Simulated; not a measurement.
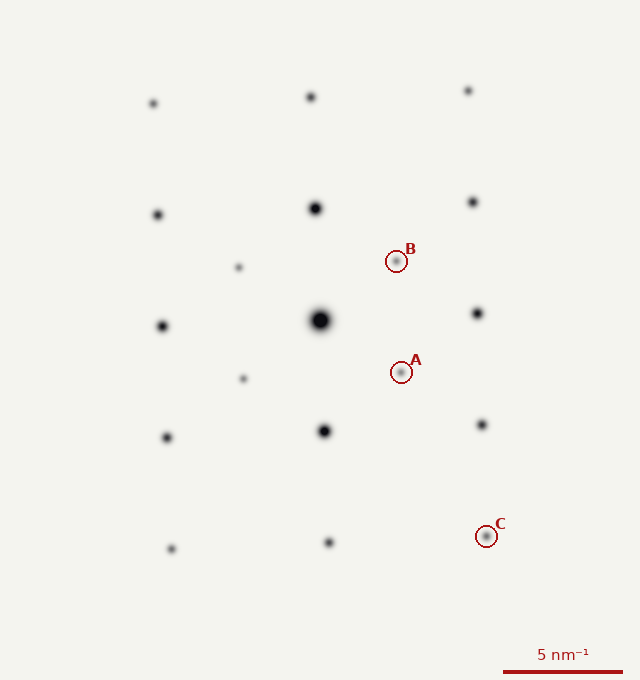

Kinematic zone-axis pattern, calculated for 200 keV electrons with B = 1 Å². The zone axis points towards the electron source and the pattern is seen from the source side.

The sample is MgO, space group Fm-3m (No. 225), a = 4.254 Å. Structure: the geometry relaxed with DFT, PAW plane waves, pbe.

```cif
data_structure
_symmetry_space_group_name_H-M 'Fm-3m'
_symmetry_Int_Tables_number 225
_cell_length_a 4.2539
_cell_length_b 4.2539
_cell_length_c 4.2539
_cell_angle_alpha 90.000
_cell_angle_beta 90.000
_cell_angle_gamma 90.000
_cell_volume 76.98
loop_
_atom_site_label
_atom_site_type_symbol
_atom_site_symmetry_multiplicity
_atom_site_Wyckoff_symbol
_atom_site_fract_x
_atom_site_fract_y
_atom_site_fract_z
_atom_site_occupancy
Mg1 Mg 4 a 0.00000 0.00000 0.00000 1
O1 O 4 b 0.50000 0.00000 0.00000 1
```

Spot A is indexed -1 1 -1 and spot B -1 1 1.

Index the other marked spot.

Answer. C = 3A − B = -2 2 -4 (d = 0.868 Å).

Find the zone axis.

Answer. The cross product of A and B is parallel to [110]; every spot obeys hu + kv + lw = 0.

What are the spacings of A and B and the angle between them?

Answer. d(A) = 2.456 Å, d(B) = 2.456 Å, and the angle is 70.5°.

Cost: the run behind this (2 atoms in its input) needed 8.2 s on 2 threads of Arm Neoverse V1, with a peak memory of 0.28 GiB. Launch command: `dft run input.yaml --threads 2 --pin off --max-ram 2560MiB --backend cpu --events-out ev --progress --plain --runs-dir out`. The host was shared, and the program was a development build.
